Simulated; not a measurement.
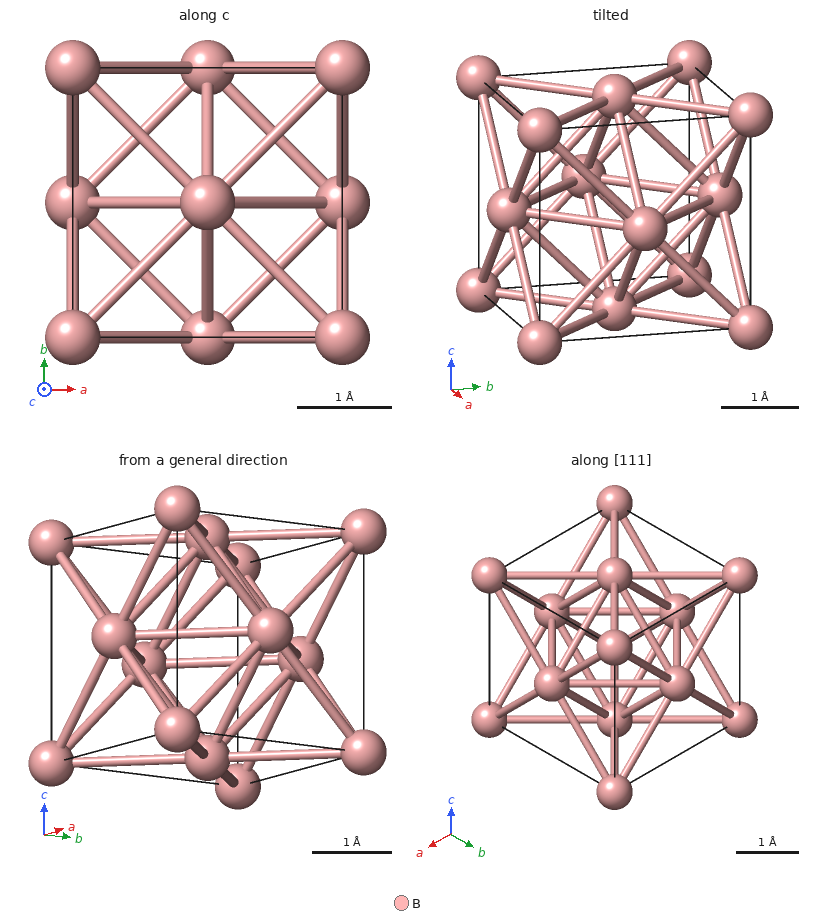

An orthographic ball-and-stick view of the structure, along the c axis, slightly off an axis, from a general direction and along [111]. The drawn cell (a repeat of the simulation cell) is drawn as a box.

Lattice: a = 2.871 Å, b = 2.871 Å, c = 2.868 Å, α = 90.00°, β = 90.00°, γ = 90.00°.

Sticks mark B–B up to 2.33 Å (cut-off distances).

How many atoms belong to the cell?

Answer. 4 (boron), counting shared atoms by their share.

How far does the bonding extend?

Answer. The bonds build a three-dimensional framework.

It goes back to a structure listed in the Materials Project, with elements exchanged, so it need not be a known form of the compound. The geometry comes from a coarse first relaxation with the program, DFT PBE, scalar-relativistic, plane waves, PAW.

The PBE cell relaxation behind this took 8.2 s on one thread of AMD EPYC 7R43 (Zen 3), with a peak memory of 0.32 GiB. The host was shared, and the program was a development build.
